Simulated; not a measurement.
## A series of single points on ZrPbO3

System: ZrPbO3 (5 atoms in the cell).
Method: DFT PBEsol, scalar-relativistic, plane waves, PAW, no spin polarisation.

The 6 runs differ only in the geometry, by a strain of the cell at fixed fractional positions. Against run 4, the strain is εxz = 0.01 η and εzz = η. The structure derives from a Materials Project entry.

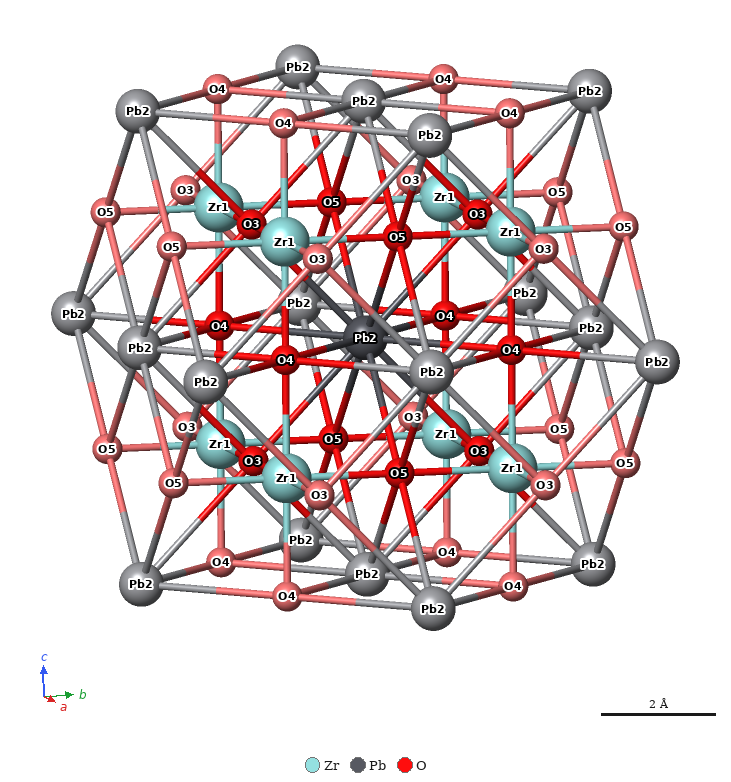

Figure 1. The structure of run 4 (ball-and-stick view of the cell of the calculation, seen slightly off an axis; neighbours outside the cell are drawn fainter; atoms are numbered from 1 in the order of the input).

**Input of run 4**
```yaml
crystal:
  lattice:
    - [4.141156901, 0.0, -0.0552844446]
    - [0.0, 4.141156901, 0.0]
    - [-0.0552844446, 0.0, 4.1962342878]
  atoms:
    - { symbol: Zr, position: [0.0, 0.0, 0.0] }
    - { symbol: Pb, position: [0.5, 0.5, 0.5] }
    - { symbol: O, position: [0.5, 0.0, 0.0] }
    - { symbol: O, position: [0.0, 0.0, 0.5] }
    - { symbol: O, position: [0.0, 0.5, 0.0] }
basis:
  ecutwfc: 520.0
kpoints:
  mp_grid: { grid: [8, 8, 8] }
hamiltonian:
  xc: pbesol
  pseudopotentials: { kind: paw }
scf:
  occupations: { method: gaussian, width: 0.05 }
output:
  forces: true
  stress: true
  eigenvalues: true
```

Command:
```bash
dft run input.yaml --threads 1 --pin off --max-ram 2048MiB --backend cpu --events-out ev --progress --plain --runs-dir out
```

Run 2 differs from it as follows:
```diff
-    - [-0.0552844446, 0.0, 4.1962342878]
+    - [-0.0552844446, 0.0, 4.0860795142]
```

**Results, with one run withheld**

```tsv
run	strain parameter η (%)	free energy per atom, from the lowest run given (meV)	pressure (GPa)	gap on the mesh (eV)
1	−5.2610	26.88	8.12	2.07
2	−2.6255	?	?	?
3	−1.3128	0.00	0.03	2.29
4	0.0000	2.37	−2.10	2.22
5	1.3226	9.20	−4.01	2.13
6	2.6354	19.78	−5.70	2.05
```

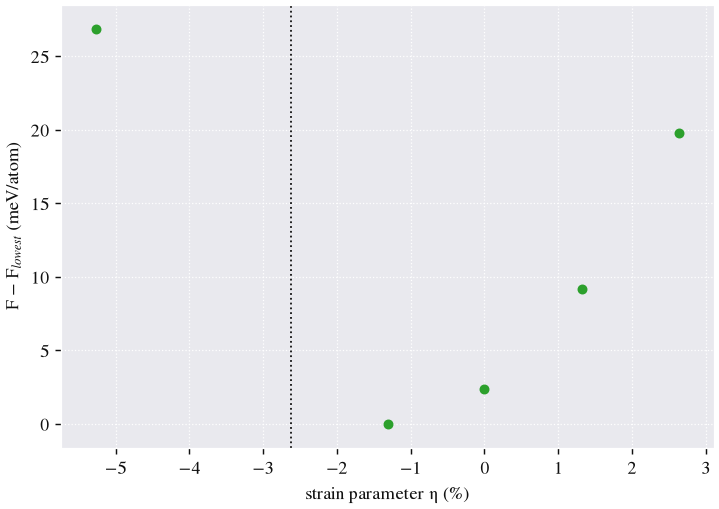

Figure 2. Free energy per atom of the runs given; the dotted line marks run 2.

Fit the runs given and predict run 2.

A cubic polynomial in the coordinate, fitted to the 5 runs given, misses them by at most 0.02 meV per atom. With x = η + 0.5232, it reads F = 0.84547 + 2.1775 x + 1.3726 x² − 0.052087 x³ (meV per atom). At run 2 it gives 2.82 meV per atom, and the run itself gives 2.73. The fit has its minimum at η = −1.2835 %. The gap on the mesh lies between 2.05 eV (run 6) and 2.29 eV (run 3); run 2 has 2.26 eV. These are gaps of this functional on this mesh, which can miss the band edges; they aren't the measured gap.

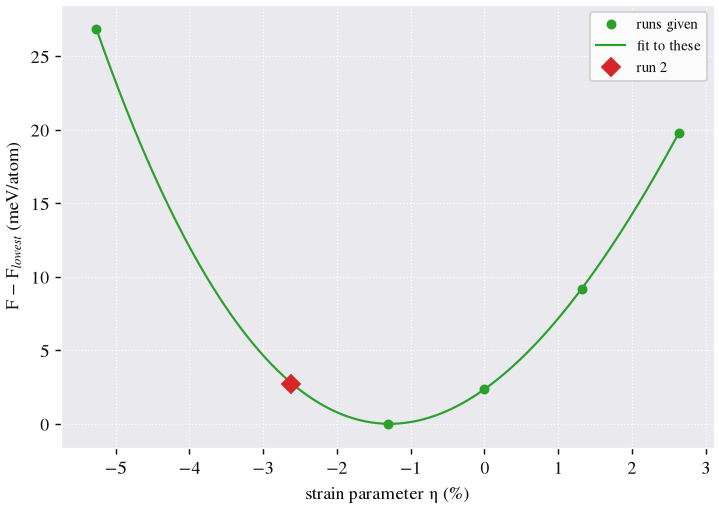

Figure 3. The fit and the withheld run.

**Output, shortened to warnings, some set-up lines, iterations and results (run 2)**
```
Basis set: ecut = 520 eV, 1891 PW (Γ), exchange–correlation on 64×64×64 points (8 copies of the dense FFT grid, shifted against one another)
Symmetry: 4 space group operations
k-points: 170 of 512
Initial density: superposition of atomic densities (neutral atoms: chi_scale 0, normalization atom), corrected by the library's trained network
[...]
SCF iter   1: F=—  HF=-17570.850821 eV  |F-HF|=—  |Δ(HF+E_count)|=         —  Δρ=1.72e-2  dr2=1.86e-1  ethr=1.77e-3  ⟨swp⟩=6.5  Hψ=22174  notcnv=0
SCF iter   2: F=—  HF=-17570.811479 eV  |F-HF|=—  |Δ(HF+E_count)|=   3.93e-2  Δρ=4.41e-3  dr2=1.53e-2  ethr=4.23e-4  ⟨swp⟩=2.4  Hψ=7577  notcnv=0  defer=160
SCF iter   3: F=—  HF=-17570.808132 eV  |F-HF|=—  |Δ(HF+E_count)|=   3.35e-3  Δρ=1.10e-3  dr2=6.51e-4  ethr=3.48e-5  ⟨swp⟩=2.0  Hψ=6066  notcnv=0
SCF iter   4: F=—  HF=-17570.808002 eV  |F-HF|=—  |Δ(HF+E_count)|=   1.30e-4  Δρ=1.35e-4  dr2=7.18e-6  ethr=1.48e-6  ⟨swp⟩=2.0  Hψ=6964  notcnv=0
SCF iter   5: F=—  HF=-17570.808019 eV  |F-HF|=—  |Δ(HF+E_count)|=   1.77e-5  Δρ=2.55e-5  dr2=4.68e-7  ethr=1.63e-8  ⟨swp⟩=2.2  Hψ=7378  notcnv=0
SCF iter   6: F=-17570.808019 eV  HF=-17570.808019 eV  |F-HF|=8.65e-9  |Δ(HF+E_count)|=   6.62e-9  Δρ=6.64e-6  dr2=1.95e-8  ethr=2.27e-10  ⟨swp⟩=6.9  Hψ=20296  notcnv=0
SCF 1 converged in 6 iterations: F = -17570.808019 eV  dr2 = 1.95e-8
SCF converged after 6 iterations
Free energy (F): -17570.808019 eV
Harris-Foulkes:  -17570.808019 eV  (|F-HF|=8.65e-9)
Internal energy: -17570.808019 eV  (E = F + TS)
E sigma→0 (E₀):  -17570.808019 eV
Fermi energy:    10.989350 eV
--- Per-component energies (eV) ---
  E_band       = -111.788945
  E_kinetic    = 1147.136615
  E_local      = -2466.905715  (includes V_loc(G=0)·N_el)
  E_nonlocal   = 574.401834
  E_hartree    = 878.127632
  E_xc         = -601.163485
  E_vxc        = -607.313061  (∫ρ·V_xc dr)
  E_paw        = -13607.478405  (= ΣΔE_a)
  E_vpaw       = -515.366257  (= ΣTr[D̂ρ^β])
  E_aug_tail   = 0.002253  (compensation charges beyond the density's cutoff)
  E_ewald      = -3495.262450
  E_core_change = 0.333701  (= ΣΔE_core)
  E_smearing   = -0.000000  (= −TS)
  E_closure    = 0.000000  (closes the sum)
  Σ components = -17570.808019   (vs F -17570.808019, Δ=0.00e0)
--- Forces (eV/Å), atoms counted from 1 ---
  atom   1  Zr     0.00000000     0.00000000     0.00000000
  atom   2  Pb     0.00000000     0.00000000     0.00000000
  atom   3  O      0.00000000     0.00000000     0.00000000
  atom   4  O     -0.00000000     0.00000000     0.00000000
  atom   5  O      0.00000000     0.00000000    -0.00000000
  max |Σ_I F_I| component: 1.58e-29 eV/Å
--- Stress (GPa, compression-positive) ---
        1.290504       0.000000       1.750759
        0.000000       1.289303       0.000000
        1.750759       0.000000       4.669858
  P = ⅓ Tr σ = 2.4166 GPa (24.166 kbar)
```

Notes: Spin–orbit coupling is left out, which matters for Pb.

Time and hardware: 6 timed runs behind this (PBEsol single point; inputs of 5 atoms) took 27 to 43 s of wall time each (median 40 s), on one thread of Arm Neoverse N1. The hosts were shared, and the program was a development build.
